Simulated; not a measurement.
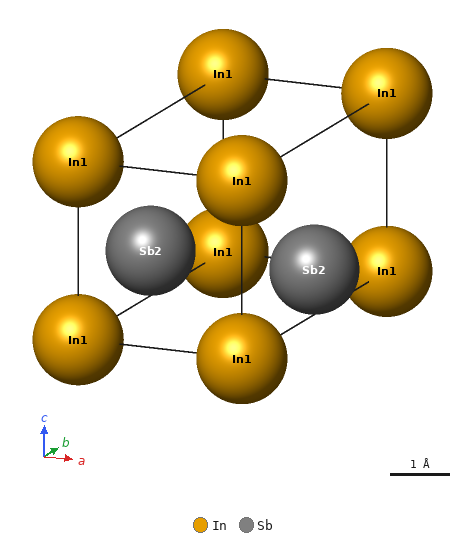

**Figure 1.** The input geometry (spheres-only view of the cell of the calculation, seen slightly off an axis; atoms are numbered from 1 in the order of the input). An atom can appear more than once, as a periodic image.

# Geometry relaxation, with input and output: InSb (part 1 of 2)

System: InSb (Pmm2, 2 atoms in the cell).
Method: DFT PBEsol, scalar-relativistic, plane waves, PAW, PAW set soft_1, no spin polarisation.

The structure derives from a Materials Project entry. Figures and captions count atoms from 1; the log counts them from 0 in places.

**The program's output**
```
Warning: [file] the record states the generating functional pbe (its physics header spells it `PBE`), which answers neither for hamiltonian.xc's functional nor for the pbesol family's — results may be inconsistent (PPs are generated against a specific XC)
Warning: [file] the record states the generating functional pbe (its physics header spells it `PBE`), which answers neither for hamiltonian.xc's functional nor for the pbesol family's — results may be inconsistent (PPs are generated against a specific XC)
Engine: dft, aarch64-unknown-linux-gnu
Pseudopotentials: kind: paw
Pseudopotential: In, paw, valence charge 13, recommended cutoff 420 eV (normal), [file]
Pseudopotential: Sb, paw, valence charge 15, recommended cutoff 420 eV (normal), [file]
Functional definition: PBEsol
  exchange = pbesol_x
  correlation = pbesol_c
Crystal: 2 atoms, lattice volume = 58.693 Å³
Basis set: ecut = 420 eV, 1161 PW (Γ), exchange–correlation on 48×90×48 points (8 copies of the dense FFT grid, shifted against one another)
Bands: 18, of which v1, the nominal top of the filled ones, is band 14 counted from 1 (13 counted from 0)
Symmetry: 4 space group operations
Space group: Pmm2 (ITA 25), of the structure as read, at distance tolerance 3.9e-5 Å
k-points: 320 of 1568 (time reversal used)
Non-local potential: In, projectors of the file, l = 0: 2, l = 1: 2, l = 2: 2, l = 3: 1
Non-local potential: Sb, projectors of the file, l = 0: 2, l = 1: 2, l = 2: 2, l = 3: 1
PAW form: soft (Blöchl's): semilocal exchange-correlation on the pseudo side does not see the compensation charge
PAW frozen core: In, regenerated for the run's functional, and the local potential with it (the file was generated under x = pbe(κ = 0.804, μ = 0.2195149727645171), c = pbe(β = 0.06672455060314922))
PAW frozen core: Sb, regenerated for the run's functional, and the local potential with it (the file was generated under x = pbe(κ = 0.804, μ = 0.2195149727645171), c = pbe(β = 0.06672455060314922))
PAW one-centre angular grid: In, 590 points (default); XC on 64 Gauss nodes
PAW one-centre angular grid: Sb, 590 points (default); XC on 64 Gauss nodes
Initial density: superposition of atomic densities (chi_scale 0.1, normalization cell, long waves kept (reshape's long-wave potential 0.05 eV rms))
Initial wavefunctions: pseudopotential atomic-orbital guess
Functional: x = pbesol(κ = 0.804, μ = 0.12345679012345678), c = pbesol(β = 0.046)
SCF iter   1: F=—  HF=-11933.790671 eV  |F-HF|=—  |Δ(HF+E_count)|=         —  Δρ=2.25e-2  dr2=1.48e0  ethr=3.10e-3  ⟨swp⟩=6.0  Hψ=29494  notcnv=0
preconditioner: auto → Kerker (q_TF=auto, 2.412 Å⁻¹)  [metal: Δε(μ)=0.010 eV  Ē_g=13.996 eV  σ=0.100 eV  W_gap=0.06  n_scr=16 (ndim 8)  ℏωp=20.6 eV  f_vac=0.000  D(μ)=1.16/eV (n_scr^D=2)]
SCF iter   2: F=—  HF=-11933.597871 eV  |F-HF|=—  |Δ(HF+E_count)|=   1.93e-1  Δρ=1.35e-2  dr2=5.75e-1  ethr=3.10e-3  ⟨swp⟩=2.0  Hψ=9132  notcnv=0  defer=15
SCF iter   3: F=—  HF=-11933.483197 eV  |F-HF|=—  |Δ(HF+E_count)|=   1.15e-1  Δρ=2.25e-3  dr2=1.00e-2  ethr=2.05e-3  ⟨swp⟩=2.4  Hψ=7462  notcnv=0  defer=32
SCF iter   4: F=—  HF=-11933.483149 eV  |F-HF|=—  |Δ(HF+E_count)|=   4.79e-5  Δρ=1.20e-3  dr2=1.25e-3  ethr=3.58e-5  ⟨swp⟩=1.9  Hψ=8903  notcnv=0  defer=39
SCF iter   5: F=—  HF=-11933.483111 eV  |F-HF|=—  |Δ(HF+E_count)|=   3.77e-5  Δρ=3.48e-4  dr2=1.90e-4  ethr=4.48e-6  ⟨swp⟩=2.3  Hψ=8055  notcnv=0  defer=39
SCF iter   6: F=—  HF=-11933.483092 eV  |F-HF|=—  |Δ(HF+E_count)|=   1.88e-5  Δρ=8.63e-5  dr2=7.26e-6  ethr=6.80e-7  ⟨swp⟩=2.5  Hψ=8882  notcnv=0  defer=39
SCF iter   7: F=—  HF=-11933.483089 eV  |F-HF|=—  |Δ(HF+E_count)|=   3.38e-6  Δρ=2.34e-5  dr2=4.74e-7  ethr=2.59e-8  ⟨swp⟩=2.0  Hψ=8566  notcnv=0  defer=39
SCF iter   8: F=-11933.483089 eV  HF=-11933.483089 eV  |F-HF|=6.44e-10  |Δ(HF+E_count)|=   1.12e-8  Δρ=5.10e-6  dr2=2.02e-8  ethr=3.57e-10  ⟨swp⟩=11.6  Hψ=44866  notcnv=0
SCF 1 converged in 8 iterations: F = -11933.483089 eV  dr2 = 2.02e-8
  greatest PAW one-centre occupation: 0.996 electrons in one spin orbital (limit 2), on the Sb atom at site 1 (counted from 0), in its partial waves of l = 2
relax step   1: F+E_penalty+E_count = -11933.48308879 eV  Δ(F+E_penalty+E_count) = +0.000e0 eV  max|allowed force component| = 2.676e-2 eV/Å  Δτ_max = 0.0000 Å  P = -2.460 GPa  Ω = 58.693 Å³  (8 SCF iters, dr2 threshold 1.00e-7 eV, accepted)
Crystal: 2 atoms, lattice volume = 54.716 Å³
Basis set: ecut = 420 eV, 1045 PW (Γ), exchange–correlation on 48×90×48 points (8 copies of the dense FFT grid, shifted against one another)
Initial density: handed on by an earlier stage of this run
Initial wavefunctions: those handed on with the density
iter 1 solved again at ethr=4.67e-5 eV; its pass at ethr=3.10e-3 eV (dr2=1.31e-2 eV) is discarded
SCF iter   1: F=—  HF=-11933.510572 eV  |F-HF|=—  |Δ(HF+E_count)|=         —  Δρ=2.22e-3  dr2=1.33e-2  ethr=4.67e-5  ⟨swp⟩=1.5  Hψ=36051  notcnv=0
preconditioner: auto → Kerker (q_TF=auto, 2.440 Å⁻¹)  [metal: Δε(μ)=0.007 eV  Ē_g=14.030 eV  σ=0.100 eV  W_gap=0.04  n_scr=16 (ndim 8)  ℏωp=21.3 eV  f_vac=0.000  D(μ)=1.43/eV (n_scr^D=8)]
SCF iter   2: F=—  HF=-11933.509239 eV  |F-HF|=—  |Δ(HF+E_count)|=   1.33e-3  Δρ=1.42e-3  dr2=5.45e-3  ethr=4.67e-5  ⟨swp⟩=1.0  Hψ=5760  notcnv=0
SCF iter   3: F=—  HF=-11933.508365 eV  |F-HF|=—  |Δ(HF+E_count)|=   8.73e-4  Δρ=2.95e-4  dr2=8.10e-5  ethr=1.95e-5  ⟨swp⟩=1.7  Hψ=6103  notcnv=0
SCF iter   4: F=—  HF=-11933.508367 eV  |F-HF|=—  |Δ(HF+E_count)|=   1.48e-6  Δρ=1.41e-4  dr2=1.70e-5  ethr=2.89e-7  ⟨swp⟩=2.3  Hψ=9220  notcnv=0
SCF iter   5: F=—  HF=-11933.508365 eV  |F-HF|=—  |Δ(HF+E_count)|=   1.21e-6  Δρ=2.74e-5  dr2=9.30e-7  ethr=6.05e-8  ⟨swp⟩=2.0  Hψ=7089  notcnv=0
SCF iter   6: F=-11933.508366 eV  HF=-11933.508366 eV  |F-HF|=4.55e-11  |Δ(HF+E_count)|=   1.36e-8  Δρ=6.12e-6  dr2=1.95e-8  ethr=7.14e-10  ⟨swp⟩=10.9  Hψ=46859  notcnv=0
SCF 2 converged in 6 iterations: F = -11933.508366 eV  dr2 = 1.95e-8
  Residual-converged pass: ⟨swp⟩=1.0  Hψ=7041  notcnv=0  max |occ|·‖R‖ = 7.1e-9 eV (tolerance 1.0e-8 eV)  dr2=1.95e-8  dr2_onsite=2.88e-9  max |Δocc| = 1.9e-9
relax step   2: F+E_penalty+E_count = -11933.50836551 eV  Δ(F+E_penalty+E_count) = -2.528e-2 eV  max|allowed force component| = 4.311e-3 eV/Å  Δτ_max = 0.0049 Å  P = +0.735 GPa  Ω = 54.716 Å³  energy of the carried Pulay correction = +4.468e-4 eV  (6 SCF iters, dr2 threshold 2.00e-7 eV, accepted)
Crystal: 2 atoms, lattice volume = 55.486 Å³
Basis set: ecut = 420 eV, 1089 PW (Γ), exchange–correlation on 48×90×48 points (8 copies of the dense FFT grid, shifted against one another)
iter 1 solved again at ethr=2.93e-6 eV; its pass at ethr=3.10e-3 eV (dr2=8.20e-4 eV) is discarded
SCF iter   1: F=—  HF=-11933.510715 eV  |F-HF|=—  |Δ(HF+E_count)|=         —  Δρ=5.54e-4  dr2=8.68e-4  ethr=2.93e-6  ⟨swp⟩=2.6  Hψ=38425  notcnv=0
preconditioner: auto → Kerker (q_TF=auto, 2.434 Å⁻¹)  [metal: Δε(μ)=0.015 eV  Ē_g=13.946 eV  σ=0.100 eV  W_gap=0.08  n_scr=16 (ndim 8)  ℏωp=21.1 eV  f_vac=0.000  D(μ)=1.44/eV (n_scr^D=8)]
SCF iter   2: F=—  HF=-11933.510627 eV  |F-HF|=—  |Δ(HF+E_count)|=   8.88e-5  Δρ=3.55e-4  dr2=3.58e-4  ethr=2.93e-6  ⟨swp⟩=1.0  Hψ=5761  notcnv=0
SCF iter   3: F=—  HF=-11933.510567 eV  |F-HF|=—  |Δ(HF+E_count)|=   6.00e-5  Δρ=7.58e-5  dr2=5.12e-6  ethr=1.28e-6  ⟨swp⟩=1.8  Hψ=6129  notcnv=0
SCF iter   4: F=—  HF=-11933.510567 eV  |F-HF|=—  |Δ(HF+E_count)|=   7.54e-7  Δρ=3.22e-5  dr2=9.57e-7  ethr=1.83e-8  ⟨swp⟩=2.3  Hψ=8116  notcnv=0
SCF iter   5: F=-11933.510567 eV  HF=-11933.510567 eV  |F-HF|=3.24e-8  |Δ(HF+E_count)|=   1.19e-7  Δρ=5.66e-6  dr2=5.57e-8  ethr=7.14e-10  ⟨swp⟩=10.7  Hψ=46238  notcnv=0
SCF 3 converged in 5 iterations: F = -11933.510567 eV  dr2 = 5.57e-8
  Residual-converged pass: ⟨swp⟩=1.0  Hψ=7040  notcnv=0  max |occ|·‖R‖ = 7.0e-9 eV (tolerance 1.0e-8 eV)  dr2=5.57e-8  dr2_onsite=3.58e-9  max |Δocc| = 2.0e-9
relax step   3: F+E_penalty+E_count = -11933.51056717 eV  Δ(F+E_penalty+E_count) = -2.202e-3 eV  max|allowed force component| = 3.921e-3 eV/Å  Δτ_max = 0.0021 Å  P = -0.051 GPa  Ω = 55.486 Å³  energy of the carried Pulay correction = +3.561e-4 eV  (5 SCF iters, dr2 threshold 2.00e-7 eV, accepted)
Crystal: 2 atoms, lattice volume = 55.418 Å³
Basis set: ecut = 420 eV, 1067 PW (Γ), exchange–correlation on 48×90×48 points (8 copies of the dense FFT grid, shifted against one another)
iter 1 solved again at ethr=1.04e-7 eV; its pass at ethr=3.10e-3 eV (dr2=2.90e-5 eV) is discarded
SCF iter   1: F=—  HF=-11933.510884 eV  |F-HF|=—  |Δ(HF+E_count)|=         —  Δρ=2.57e-4  dr2=2.65e-5  ethr=1.04e-7  ⟨swp⟩=3.0  Hψ=38834  notcnv=0
preconditioner: auto → Kerker (q_TF=auto, 2.435 Å⁻¹)  [metal: Δε(μ)=0.005 eV  Ē_g=13.952 eV  σ=0.100 eV  W_gap=0.03  n_scr=16 (ndim 8)  ℏωp=21.2 eV  f_vac=0.000  D(μ)=1.49/eV (n_scr^D=8)]
SCF iter   2: F=—  HF=-11933.510880 eV  |F-HF|=—  |Δ(HF+E_count)|=   4.24e-6  Δρ=1.45e-4  dr2=9.36e-6  ethr=9.48e-8  ⟨swp⟩=1.0  Hψ=5760  notcnv=0
SCF iter   3: F=—  HF=-11933.510879 eV  |F-HF|=—  |Δ(HF+E_count)|=   1.16e-6  Δρ=2.90e-5  dr2=4.57e-7  ethr=3.34e-8  ⟨swp⟩=2.8  Hψ=10395  notcnv=0
SCF iter   4: F=-11933.510879 eV  HF=-11933.510879 eV  |F-HF|=1.23e-8  |Δ(HF+E_count)|=   5.58e-8  Δρ=8.40e-6  dr2=4.03e-8  ethr=5.73e-10  ⟨swp⟩=10.9  Hψ=45515  notcnv=0
SCF 4 converged in 4 iterations: F = -11933.510879 eV  dr2 = 4.03e-8
relax step   4: F+E_penalty+E_count = -11933.51087897 eV  Δ(F+E_penalty+E_count) = -3.118e-4 eV  max|allowed force component| = 8.861e-3 eV/Å  Δτ_max = 0.0073 Å  P = -0.036 GPa  Ω = 55.418 Å³  energy of the carried Pulay correction = +3.640e-4 eV  (4 SCF iters, dr2 threshold 1.60e-7 eV, accepted)
Crystal: 2 atoms, lattice volume = 54.535 Å³
Basis set: ecut = 420 eV, 1047 PW (Γ), exchange–correlation on 48×90×48 points (8 copies of the dense FFT grid, shifted against one another)
iter 1 solved again at ethr=2.53e-5 eV; its pass at ethr=3.10e-3 eV (dr2=7.10e-3 eV) is discarded
SCF iter   1: F=—  HF=-11933.520316 eV  |F-HF|=—  |Δ(HF+E_count)|=         —  Δρ=4.62e-3  dr2=7.06e-3  ethr=2.53e-5  ⟨swp⟩=1.6  Hψ=41162  notcnv=0
preconditioner: auto → Kerker (q_TF=auto, 2.441 Å⁻¹)  [metal: Δε(μ)=0.006 eV  Ē_g=13.980 eV  σ=0.100 eV  W_gap=0.03  n_scr=16 (ndim 8)  ℏωp=21.3 eV  f_vac=0.000  D(μ)=1.58/eV (n_scr^D=12)]
SCF iter   2: F=—  HF=-11933.519187 eV  |F-HF|=—  |Δ(HF+E_count)|=   1.13e-3  Δρ=2.60e-3  dr2=2.41e-3  ethr=2.52e-5  ⟨swp⟩=1.0  Hψ=5760  notcnv=0
SCF iter   3: F=—  HF=-11933.518961 eV  |F-HF|=—  |Δ(HF+E_count)|=   2.26e-4  Δρ=5.16e-4  dr2=1.22e-4  ethr=8.62e-6  ⟨swp⟩=2.5  Hψ=10023  notcnv=0
SCF iter   4: F=—  HF=-11933.518948 eV  |F-HF|=—  |Δ(HF+E_count)|=   1.31e-5  Δρ=1.77e-4  dr2=1.34e-5  ethr=4.35e-7  ⟨swp⟩=2.1  Hψ=9128  notcnv=0
SCF iter   5: F=—  HF=-11933.518942 eV  |F-HF|=—  |Δ(HF+E_count)|=   6.01e-6  Δρ=4.08e-5  dr2=1.06e-6  ethr=4.78e-8  ⟨swp⟩=2.6  Hψ=10461  notcnv=0
SCF iter   6: F=—  HF=-11933.518942 eV  |F-HF|=—  |Δ(HF+E_count)|=   3.23e-8  Δρ=1.35e-5  dr2=1.66e-7  ethr=3.78e-9  ⟨swp⟩=2.6  Hψ=10588  notcnv=0
SCF iter   7: F=-11933.518942 eV  HF=-11933.518942 eV  |F-HF|=9.88e-10  |Δ(HF+E_count)|=   2.86e-8  Δρ=3.21e-6  dr2=7.52e-9  ethr=1.66e-10  ⟨swp⟩=9.6  Hψ=41252  notcnv=0
SCF 5 converged in 7 iterations: F = -11933.518942 eV  dr2 = 7.52e-9
relax step   5: F+E_penalty+E_count = -11933.51894224 eV  Δ(F+E_penalty+E_count) = -8.063e-3 eV  max|allowed force component| = 5.379e-2 eV/Å  Δτ_max = 0.1353 Å  P = +0.146 GPa  Ω = 54.535 Å³  energy of the carried Pulay correction = +4.683e-4 eV  (7 SCF iters, dr2 threshold 4.66e-8 eV, accepted)
Crystal: 2 atoms, lattice volume = 53.595 Å³
Basis set: ecut = 420 eV, 1043 PW (Γ), exchange–correlation on 48×90×48 points (8 copies of the dense FFT grid, shifted against one another)
iter 1 solved again at ethr=5.58e-5 eV; its pass at ethr=3.10e-3 eV (dr2=1.56e-2 eV) is discarded
SCF iter   1: F=—  HF=-11933.536821 eV  |F-HF|=—  |Δ(HF+E_count)|=         —  Δρ=6.94e-3  dr2=1.57e-2  ethr=5.58e-5  ⟨swp⟩=1.5  Hψ=40938  notcnv=0
preconditioner: auto → Kerker (q_TF=auto, 2.448 Å⁻¹)  [metal: Δε(μ)=0.035 eV  Ē_g=14.022 eV  σ=0.100 eV  W_gap=0.20  n_scr=16 (ndim 8)  ℏωp=21.5 eV  f_vac=0.000  D(μ)=0.97/eV (n_scr^D=2)]
SCF iter   2: F=—  HF=-11933.534567 eV  |F-HF|=—  |Δ(HF+E_count)|=   2.25e-3  Δρ=3.93e-3  dr2=5.35e-3  ethr=5.58e-5  ⟨swp⟩=1.0  Hψ=5760  notcnv=0
SCF iter   3: F=—  HF=-11933.534147 eV  |F-HF|=—  |Δ(HF+E_count)|=   4.20e-4  Δρ=7.25e-4  dr2=2.43e-4  ethr=1.91e-5  ⟨swp⟩=2.9  Hψ=10305  notcnv=0
SCF iter   4: F=—  HF=-11933.534130 eV  |F-HF|=—  |Δ(HF+E_count)|=   1.76e-5  Δρ=1.77e-4  dr2=1.41e-5  ethr=8.69e-7  ⟨swp⟩=2.2  Hψ=9077  notcnv=0
SCF iter   5: F=—  HF=-11933.534127 eV  |F-HF|=—  |Δ(HF+E_count)|=   2.52e-6  Δρ=5.93e-5  dr2=2.12e-6  ethr=5.03e-8  ⟨swp⟩=2.2  Hψ=10203  notcnv=0
SCF iter   6: F=—  HF=-11933.534127 eV  |F-HF|=—  |Δ(HF+E_count)|=   9.96e-8  Δρ=1.99e-5  dr2=2.86e-7  ethr=7.57e-9  ⟨swp⟩=2.7  Hψ=10485  notcnv=0
SCF iter   7: F=-11933.534127 eV  HF=-11933.534127 eV  |F-HF|=1.09e-9  |Δ(HF+E_count)|=   1.26e-8  Δρ=3.71e-6  dr2=6.72e-9  ethr=7.14e-10  ⟨swp⟩=10.0  Hψ=42782  notcnv=0
SCF 6 converged in 7 iterations: F = -11933.534127 eV  dr2 = 6.72e-9
relax step   6: F+E_penalty+E_count = -11933.53412722 eV  Δ(F+E_penalty+E_count) = -1.518e-2 eV  max|allowed force component| = 2.716e-2 eV/Å  Δτ_max = 0.1911 Å  P = +0.352 GPa  Ω = 53.595 Å³  energy of the carried Pulay correction = +5.826e-4 eV  (7 SCF iters, dr2 threshold 2.00e-7 eV, accepted)
Crystal: 2 atoms, lattice volume = 53.864 Å³
iter 1 solved again at ethr=1.05e-5 eV; its pass at ethr=3.10e-3 eV (dr2=2.94e-3 eV) is discarded
SCF iter   1: F=—  HF=-11933.541794 eV  |F-HF|=—  |Δ(HF+E_count)|=         —  Δρ=2.84e-3  dr2=2.89e-3  ethr=1.05e-5  ⟨swp⟩=2.0  Hψ=39763  notcnv=0
preconditioner: auto → Kerker (q_TF=auto, 2.446 Å⁻¹)  [metal: Δε(μ)=0.009 eV  Ē_g=13.990 eV  σ=0.100 eV  W_gap=0.05  n_scr=16 (ndim 8)  ℏωp=21.5 eV  f_vac=0.000  D(μ)=1.14/eV (n_scr^D=2)]
SCF iter   2: F=—  HF=-11933.541373 eV  |F-HF|=—  |Δ(HF+E_count)|=   4.22e-4  Δρ=1.65e-3  dr2=1.08e-3  ethr=1.03e-5  ⟨swp⟩=1.0  Hψ=5770  notcnv=0
SCF iter   3: F=—  HF=-11933.541290 eV  |F-HF|=—  |Δ(HF+E_count)|=   8.26e-5  Δρ=3.90e-4  dr2=7.26e-5  ethr=3.86e-6  ⟨swp⟩=2.2  Hψ=9920  notcnv=0
SCF iter   4: F=—  HF=-11933.541278 eV  |F-HF|=—  |Δ(HF+E_count)|=   1.21e-5  Δρ=2.48e-4  dr2=2.42e-5  ethr=2.59e-7  ⟨swp⟩=2.0  Hψ=10254  notcnv=0
SCF iter   5: F=—  HF=-11933.541272 eV  |F-HF|=—  |Δ(HF+E_count)|=   6.16e-6  Δρ=7.25e-5  dr2=2.28e-6  ethr=8.64e-8  ⟨swp⟩=2.6  Hψ=10057  notcnv=0
SCF iter   6: F=-11933.541271 eV  HF=-11933.541271 eV  |F-HF|=3.49e-8  |Δ(HF+E_count)|=   5.34e-7  Δρ=1.20e-5  dr2=7.52e-8  ethr=7.14e-10  ⟨swp⟩=8.7  Hψ=45508  notcnv=0
SCF 7 converged in 6 iterations: F = -11933.541271 eV  dr2 = 7.52e-8
relax step   7: F+E_penalty+E_count = -11933.54127115 eV  Δ(F+E_penalty+E_count) = -7.144e-3 eV  max|allowed force component| = 1.713e-2 eV/Å  Δτ_max = 0.0700 Å  P = +0.002 GPa  Ω = 53.864 Å³  energy of the carried Pulay correction = +5.496e-4 eV  (6 SCF iters, dr2 threshold 2.00e-7 eV, accepted)
Crystal: 2 atoms, lattice volume = 53.933 Å³
iter 1 solved again at ethr=1.77e-6 eV; its pass at ethr=3.10e-3 eV (dr2=4.96e-4 eV) is discarded
SCF iter   1: F=—  HF=-11933.542948 eV  |F-HF|=—  |Δ(HF+E_count)|=         —  Δρ=9.76e-4  dr2=4.71e-4  ethr=1.77e-6  ⟨swp⟩=2.2  Hψ=39456  notcnv=0
preconditioner: auto → Kerker (q_TF=auto, 2.446 Å⁻¹)  [metal: Δε(μ)=0.006 eV  Ē_g=13.983 eV  σ=0.100 eV  W_gap=0.04  n_scr=16 (ndim 8)  ℏωp=21.5 eV  f_vac=0.000  D(μ)=1.22/eV (n_scr^D=4)]
SCF iter   2: F=—  HF=-11933.542884 eV  |F-HF|=—  |Δ(HF+E_count)|=   6.39e-5  Δρ=5.76e-4  dr2=1.92e-4  ethr=1.68e-6  ⟨swp⟩=1.0  Hψ=5760  notcnv=0
SCF iter   3: F=—  HF=-11933.542855 eV  |F-HF|=—  |Δ(HF+E_count)|=   2.91e-5  Δρ=1.33e-4  dr2=9.84e-6  ethr=6.86e-7  ⟨swp⟩=2.6  Hψ=10042  notcnv=0
SCF iter   4: F=—  HF=-11933.542853 eV  |F-HF|=—  |Δ(HF+E_count)|=   2.00e-6  Δρ=7.03e-5  dr2=2.19e-6  ethr=3.51e-8  ⟨swp⟩=2.7  Hψ=10364  notcnv=0
SCF iter   5: F=—  HF=-11933.542852 eV  |F-HF|=—  |Δ(HF+E_count)|=   5.20e-7  Δρ=1.75e-5  dr2=2.18e-7  ethr=7.82e-9  ⟨swp⟩=2.6  Hψ=10106  notcnv=0
SCF iter   6: F=-11933.542852 eV  HF=-11933.542852 eV  |F-HF|=8.22e-9  |Δ(HF+E_count)|=   3.06e-8  Δρ=4.49e-6  dr2=1.60e-8  ethr=7.14e-10  ⟨swp⟩=9.7  Hψ=42078  notcnv=0
SCF 8 converged in 6 iterations: F = -11933.542852 eV  dr2 = 1.60e-8
relax step   8: F+E_penalty+E_count = -11933.54285205 eV  Δ(F+E_penalty+E_count) = -1.581e-3 eV  max|allowed force component| = 1.937e-3 eV/Å  Δτ_max = 0.0224 Å  P = -0.048 GPa  Ω = 53.933 Å³  energy of the carried Pulay correction = +5.412e-4 eV  (6 SCF iters, dr2 threshold 2.00e-7 eV, accepted)
Crystal: 2 atoms, lattice volume = 53.871 Å³
iter 1 solved again at ethr=4.89e-8 eV; its pass at ethr=3.10e-3 eV (dr2=1.37e-5 eV) is discarded
```

A run of the PBEsol cell relaxation behind this (2 atoms in its input) took 87 s on 4 threads of Arm Neoverse V2, with a peak memory of 0.67 GiB. The command was `dft run input.yaml --threads 4 --pin off --max-ram 8192MiB --backend cpu --events-out ev --progress --plain --runs-dir out`. The host was shared, and the program was a development build.
